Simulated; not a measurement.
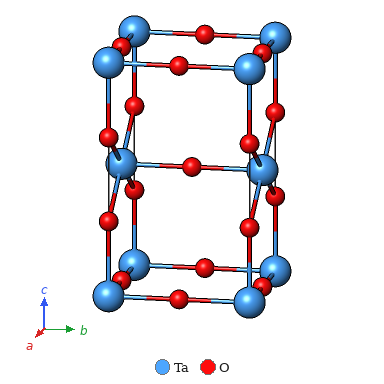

System: Ta₂O₅, space group Pmmm (No. 47). The picture shows the cell.

Starting cell:
```
CELL_PARAMETERS angstrom
3.66565 0.00000 0.00000
0.00000 3.85735 0.00000
0.00000 0.00000 6.45619
ATOMIC_POSITIONS crystal
Ta 0.50000 0.00000 0.50000
Ta 0.00000 0.00000 0.00000
O 0.50000 0.50000 0.50000
O 0.00000 0.00000 0.67967
O 0.00000 0.50000 0.00000
O 0.50000 0.00000 0.00000
O 0.00000 0.00000 0.32033
```

Displacement pattern for amplitude 1 (x, y, z for each atom, in the order of the cell):
```
atom     x      y     z
 Ta1  0.00  -0.03  0.00
 Ta2  0.00  -0.15  0.00
  O3  0.00   1.00  0.00
  O4  0.00   0.72  0.00
  O5  0.00  -0.01  0.00
  O6  0.00  -0.42  0.00
  O7  0.00   0.72  0.00
```

Method: a normal mode of the cell frozen into a crystal at growing amplitude, by plane-wave density functional theory with PAW datasets, free energies less that of the undisturbed cell; scalar-relativistic. Level: r2SCAN, no spin polarisation.

```json
{"setting": "wave cutoff", "value": "500 eV"}
{"setting": "k mesh", "value": "8×8×4"}
{"setting": "occupations", "value": "Gaussian"}
{"setting": "smearing width", "value": "0.05 eV"}
{"setting": "k shift", "value": "(0, 0, 0) (mesh steps)"}
{"setting": "start", "value": "relaxed"}
```

The points at mode amplitude −0.09, −0.03, 0.06 and 0.12 follow from computed ones by symmetry.

Describe the result: the energy change and force along the mode against mode amplitude. The mode amplitude takes the values −0.120, −0.090, −0.060, −0.030, 0.000, 0.015, 0.030, 0.045, 0.060, 0.075, 0.090, 0.105, 0.120 Å.

The energy change is 39.6 meV/cell at mode amplitude −0.120 Å and 39.6 meV/cell at 0.120 Å; the lowest computed point is at mode amplitude 0.000 Å (0.0 meV/cell). The force along the mode falls from 1.00 eV/Å at mode amplitude −0.120 Å to −1.00 eV/Å at 0.120 Å, and changes sign near 0.000 Å. The harmonic force constant k (E = k x²/2 near the start) is 2.52 eV/Å². The phonon wavenumber is 133 cm⁻¹.

```
mode amplitude, largest move (Å)  energy change (meV/cell)  force along the mode (eV/Å)
                          -0.120                      39.6                         1.00
                          -0.090                      17.2                         0.53
                          -0.060                       5.9                         0.24
                          -0.030                       1.2                         0.09
                           0.000                       0.0                         0.00
                           0.015                       0.3                        -0.04
                           0.030                       1.2                        -0.09
                           0.045                       3.0                        -0.15
                           0.060                       5.9                        -0.24
                           0.075                      10.5                        -0.37
                           0.090                      17.2                        -0.53
                           0.105                      26.7                        -0.74
                           0.120                      39.6                        -1.00
```

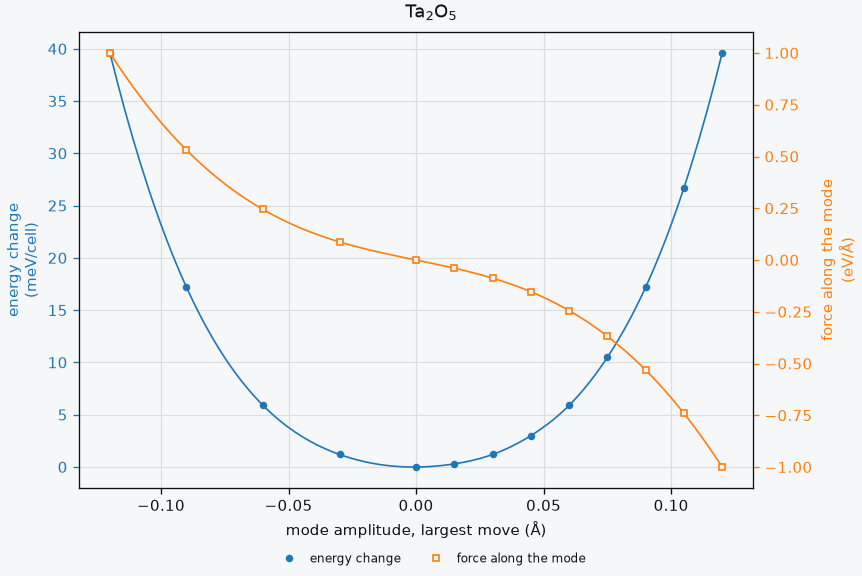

Time and hardware: 9 of the runs behind this (r2SCAN single point; inputs of 7 atoms) needed 9.7 to 27 s of wall time each (median 18 s), on 2 threads of virtual AMD Turin (Zen 5). Launch command: `dft run input.yaml --threads 2 --pin off --max-ram 5120MiB --backend cpu --events-out ev --progress --plain --runs-dir out`. The hosts were shared, and the program was a development build.
